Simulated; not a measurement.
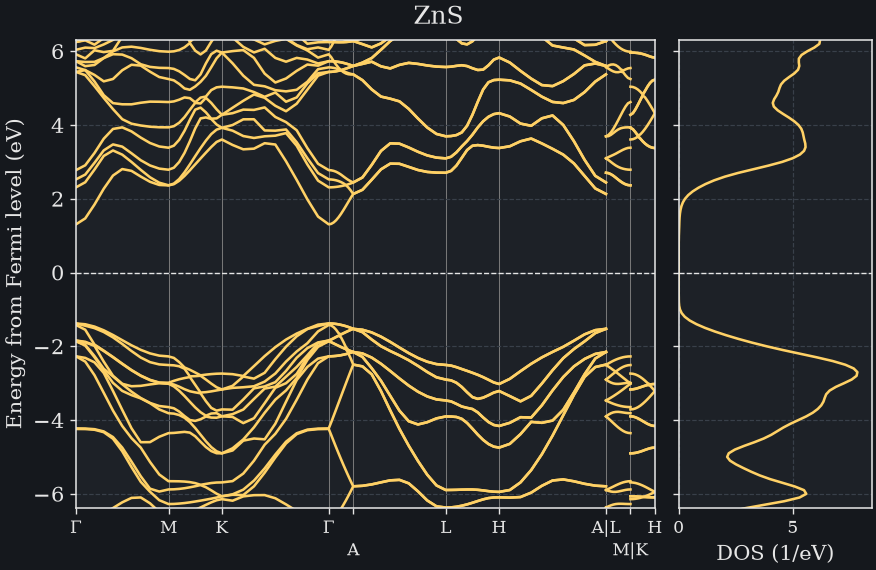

What does this figure show?

Band structure and density of states of ZnS, space group P6_3mc (No. 186), 8 atoms in the cell (a = 3.823 Å, c = 12.520 Å (hexagonal axes)). Method: r2SCAN, built-in PAW, no spin polarisation, no spin-orbit coupling, 8×8×3 k mesh, 500 eV cutoff, Fermi-Dirac smearing of 0.05 eV. Energies are counted from the Fermi level. The DOS curve is built from the levels of the k mesh with Gaussians 0.55 eV wide, which also blur the band edges; ripples of that width can come from the mesh.

The bands leave a gap. The gap along this path is 2.69 eV and direct: both edges lie at Γ. Two bands meet at the valence-band top at Γ: it is doubly degenerate (spin aside). The next level lies only 0.04 eV lower. The top valence band spans 1.7 eV and the lowest conduction band 2.4 eV. The direct gaps are 6.35 eV at K, 2.69 eV at Γ and 4.64 eV at M.

The PAW data sets were made with another functional. LDA, GGA and most meta-GGA functionals understate gaps.

Timing: the r2SCAN band structure behind this (8 atoms in its input) took 41 s (wall time) on 4 threads of Arm Neoverse V2, with a peak memory of 1.1 GiB. The host was shared, so the time is rough. The program was a development build.
